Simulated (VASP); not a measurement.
System BaCd2P2 (space group P-3m1, No. 164); source of the atomic positions: a cell listed in the Materials Project, as set up for an electronic-structure calculation.

```
Ba Cd P
1.0
     4.43720    0.00000    0.00000
    -2.21860    3.84273    0.00000
     0.00000    0.00000    7.61485
Ba Cd P
1 2 2
Direct
  0.00000 0.00000 0.00000
  0.33333 0.66667 0.63031
  0.66667 0.33333 0.36969
  0.33333 0.66667 0.26843
  0.66667 0.33333 0.73157
```

Describe the stacking along c, with columns A (0, 0), B (1/3, 2/3), C (2/3, 1/3) of the hexagonal mesh.

Ba(A) – P(B) – Cd(C) – Cd(B) – P(C) (five layers in 7.61 Å).

P layers alone: BC, the hexagonal close-packed type.

Cd: two tetrahedral sites; Ba: one octahedral site, counted in one hexagonal cell.

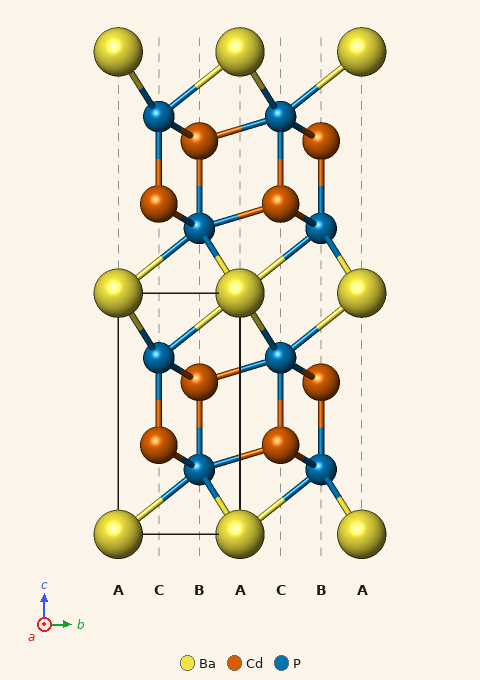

Projection along an edge of the hexagonal mesh, stacking direction c upwards. The dashed lines mark the three columns A (0, 0), B (1/3, 2/3) and C (2/3, 1/3). The sequence starts with the first layer at or above the cell's origin.

Timing: the PBE single point behind this (5 atoms in its input) took 80 s of wall time on one MPI rank of Intel Xeon Platinum 8559C (Emerald Rapids). Command: `mpirun -np 1 vasp_std > vasp.out`. The host was shared, so the time is rough.
